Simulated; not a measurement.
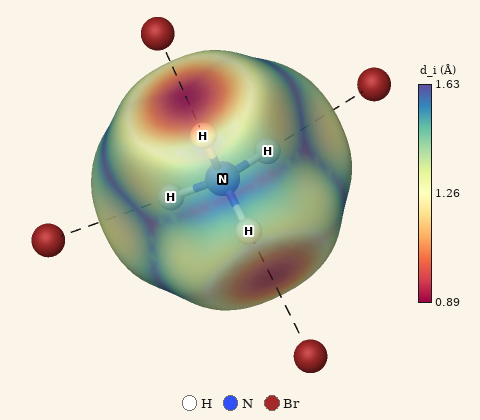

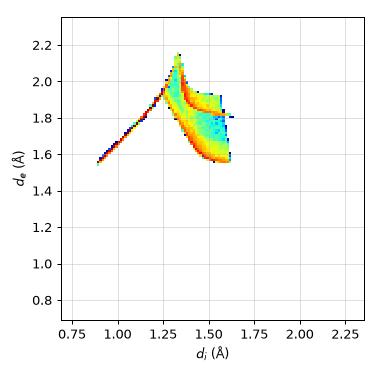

Hirshfeld surface computed for the H4N molecule in H4BrN (P-43m, No. 215), coloured by d_i. Dashed lines lead to the closest neighbours outside. The second picture is its fingerprint plot, coloured by area on a logarithmic scale (blue little, red much).

The surface is where the fragment's share of the procrystal density (the sum of the densities of spherically averaged neutral Hartree-Fock atoms) equals one half. d_i and d_e are the distances from the surface to the nearest nucleus inside and outside. Van der Waals radii (Alvarez): H 1.20 Å, Br 1.86 Å, N 1.66 Å. X–H bonds are as in the structure, not normalised.

The cell is taken from a calculation's input that goes back to an entry of the Crystallography Open Database (an earlier step may have relaxed or displaced it).

```
CELL_PARAMETERS angstrom
4.00000 0.00000 0.00000
0.00000 4.00000 0.00000
0.00000 0.00000 4.00000
ATOMIC_POSITIONS crystal
H 0.14800 0.14800 0.14800
H 0.14800 0.85200 0.85200
H 0.85200 0.85200 0.14800
H 0.85200 0.14800 0.85200
Br 0.50000 0.50000 0.50000
N 0.00000 0.00000 0.00000
```

Which contact with the surroundings is the closest relative to the atoms' sizes?

H···Br at 2.44 Å, 80 % of the sum of the van der Waals radii.

How is the surface shared among contacts (both directions of a pair summed)?

H···H 53 %, Br···H 47 %.

Give the size and shape of the surface.

It encloses about 31.2 Å³, has an area of about 49 Å² and a globularity of 0.97 (1 for a sphere).

Where does the fingerprint reach closest to the origin?

The smallest d_i + d_e is about 2.4 Å, which belongs to the shortest contact, H···Br at 2.44 Å; d_e runs from 1.55 to 2.15 Å.

Cost: the PBE+D3(BJ) single point behind this (18 atoms in its input) took 1.3 s on 4 threads (processor not recorded). Command: `dft run input.yaml --threads 4 --pin off --max-ram 5120MiB --backend cpu --events-out ev --progress --plain --runs-dir out`. The program was a development build.
